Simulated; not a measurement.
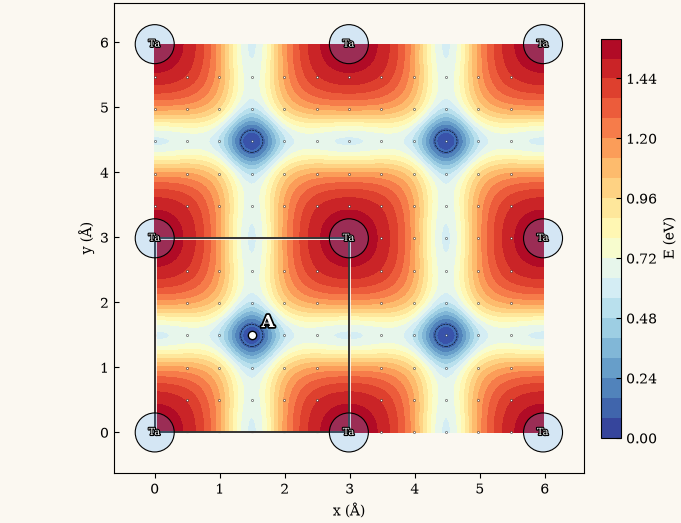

O on a Ta(100) slab cut from the Fm-3m phase, its upper half relaxed before the scan (12 atoms of substrate and one adsorbate in a 2 × 2 cell). O is moved over the surface cell; relaxed at each place: the height of the adsorbate's atoms; substrate rigid; the origin of the map has the adsorbate above Ta9. Places are given modulo a cell vector. The map is drawn in real space over the plane of the surface. The scan uses a 6 × 6 grid; 10 points were computed and 26 follow by symmetry. Places are given in fractions of the 1 × 1 surface cell. All energies are given in eV relative to the lowest grid point. Theory: DFT PBE, scalar-relativistic, plane waves, PAW. Settings: cutoff 420 eV, k-mesh 5×5×1, gaussian smearing 0.1 eV, no spin polarisation.

The picture shows filled contours, dots at the grid points, labelled circles for the atoms of the top layer and small ones for the second layer, the outline of one cell of the 2 × 2 shown, the point A. Between grid points the surface is interpolated.

> Find the lowest pass out of the well at A.

The easiest path leads from the well at a fourfold hollow over a second-layer Ta atom, (3/6, 3/6) of the cell vectors to the well at a bridge site between two Ta atoms, (0/6, 3/6) of the cell vectors, about 0.62 eV higher. Its highest point lies about 0.68 eV above the bottom of the first well on the interpolated surface, at about (0.21, 0.50) of the cell vectors. Seen from the upper well the barrier is about 0.053 eV. This is the barrier on the constrained surface; relaxing the other coordinates would change it.

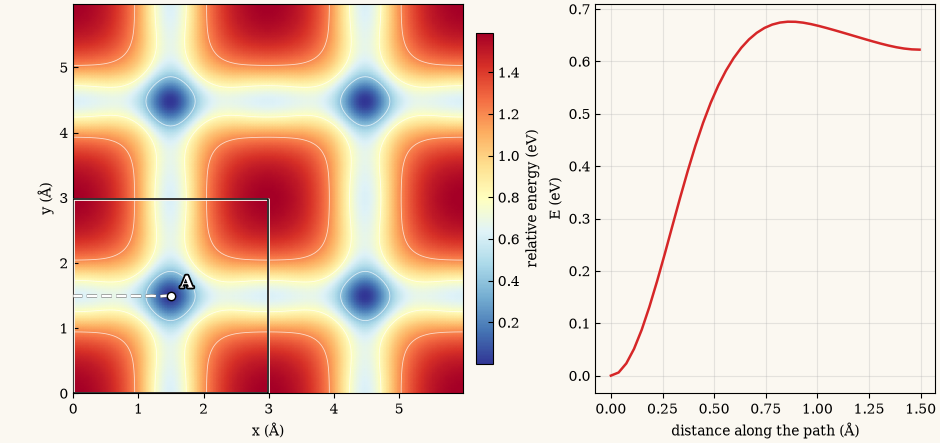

In the figure: a smooth colour map with a few white contour lines, a line along the lowest path, the outline of one cell of the 2 × 2 shown, the energy along the path at the right. Between grid points the surface is interpolated.

PAW datasets: the set soft_1.

Timing: a run of the calculation behind this (13 atoms in its input) needed 4.9 min on 4 threads of Intel Xeon 6975P-C (Granite Rapids). Launch command: `dft run input.yaml --threads 4 --pin off --max-ram 12288MiB --backend cpu --events-out ev --progress --plain --runs-dir out`. The host was shared with other jobs. The program was a development build.
